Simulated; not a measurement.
System: antifluorite-type Rb2Te, space group Fm-3m (No. 225), 3 atoms in the primitive cell, relaxed with r2SCAN; cubic a = 8.552 Å. Starting point: PBE, built-in PAW set, no spin polarisation, no spin-orbit coupling, 4×4×4 k mesh, 420 eV cutoff, fixed occupations. Many-body step: G0W0 with empty bands 466, screening cutoff 120 eV and frequency treatment contour deformation.

In PBE the smallest gap over these k points is 1.92 eV, with direct gaps of 2.12 eV at Γ, 3.02 eV at X and 3.20 eV at W.

### What does G0W0 give?

Over the k points that were corrected, the smallest gap goes from 1.92 eV in PBE (X to Γ) to 3.26 eV in G0W0 (X to Γ), a change of +1.34 eV (+70 %). Counted from the valence top, the lowest empty level moves by +1.34 eV at Γ, +1.33 eV at X and +1.34 eV at W; over the 8 points that were corrected the shifts run from +1.33 to +1.54 eV: a spread of 0.21 eV on a mean of 1.37 eV, so one scissor shift describes this level only roughly. The quasiparticle weight (renormalisation factor) lies between 0.75 and 0.81 for the top filled and first empty levels.

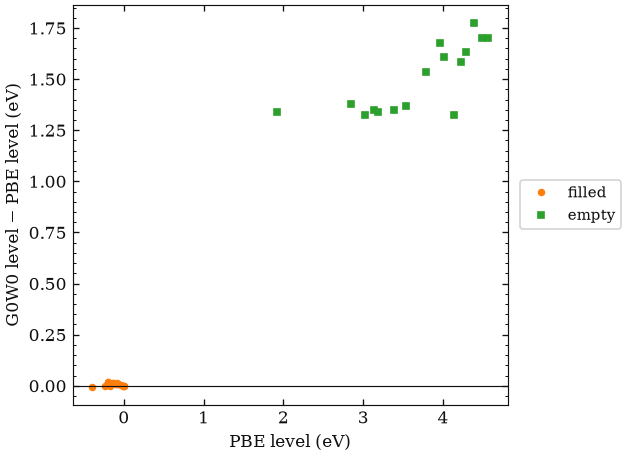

Change of each level from PBE to G0W0 against its PBE energy, both sets counted from their own valence top.

| k point | PBE direct gap (eV) | G0W0 direct gap (eV) |
| --- | --- | --- |
| Γ | 2.12 | 3.44 |
| X | 3.02 | 4.35 |
| W | 3.20 | 4.54 |

Spin-orbit coupling is left out, which matters for Te. The k mesh is thin for GW. The cell comes from a database of computed structures, and whether it is the stable form of this composition wasn't checked. Bands, cutoffs and mesh are finite, so these values aren't at the basis limit.

The run behind this (3 atoms in its input) took 3.6 min (wall time) on 2 threads of Arm Neoverse V2, with a peak memory of 1.2 GiB. The command was `dft run input.yaml --threads 2 --pin off --max-ram 2211MiB --backend cpu --events-out ev --progress --plain --runs-dir out`. The host was shared, so the time is rough. The program was a development build.
